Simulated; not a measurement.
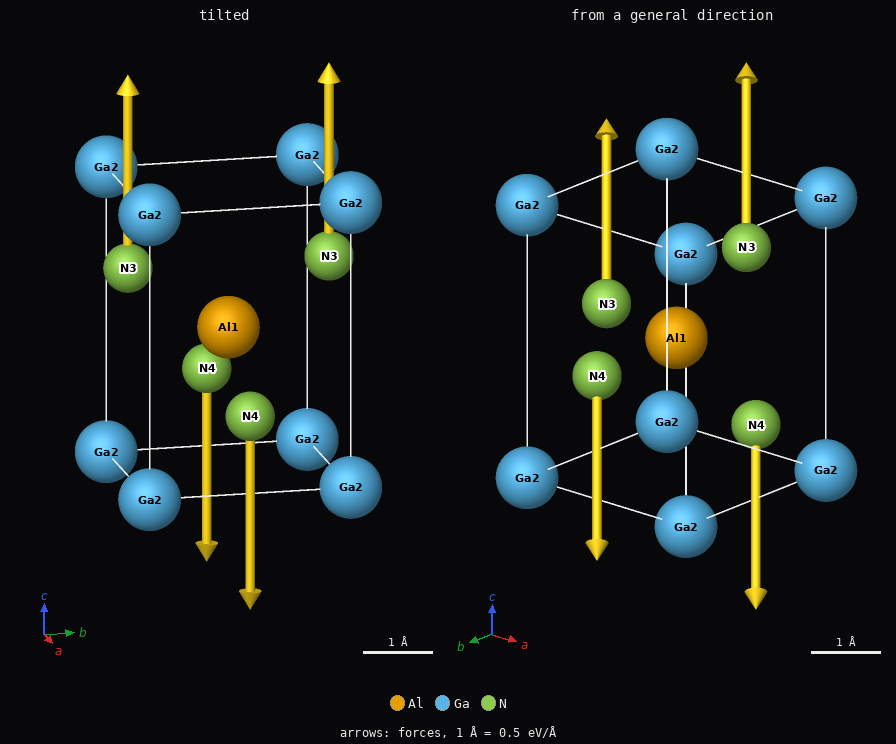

Spheres-only drawing of the structure, looking slightly off an axis and from a general direction. Thin lines show the simulation cell, with boundary atoms drawn in all their periodic places. The arrows are the computed forces on the atoms.

System: AlGaN$_{2}$. Electronic-structure method: unnamed code, DFT PBE, scalar-relativistic, plane waves, PAW. Parameters: a basis cut at 420 eV, the zone sampled with 10×10×6 points, Gaussian smearing of 0.02 eV, no spin polarisation.

Would an optimiser stop at this geometry?

Answer. No. The atoms still feel forces of up to about 1.3 eV/Å, far above a usual threshold of 0.01 to 0.03 eV/Å.

Name the atom under the greatest force.

Answer. N3 and N4, about 1.3 eV/Å.

Source of the structure: a structure listed in the Materials Project. The cell was then strained or its atoms displaced on purpose. It went into a calculation with the program.

The PBE single point behind this (4 atoms in its input) took 17 s of wall time on one thread (processor not recorded). Launch command: `dft run input.yaml --threads 1 --pin off --max-ram 1331MiB --backend cpu --events-out ev --progress --plain --runs-dir out`. The program was a development build.
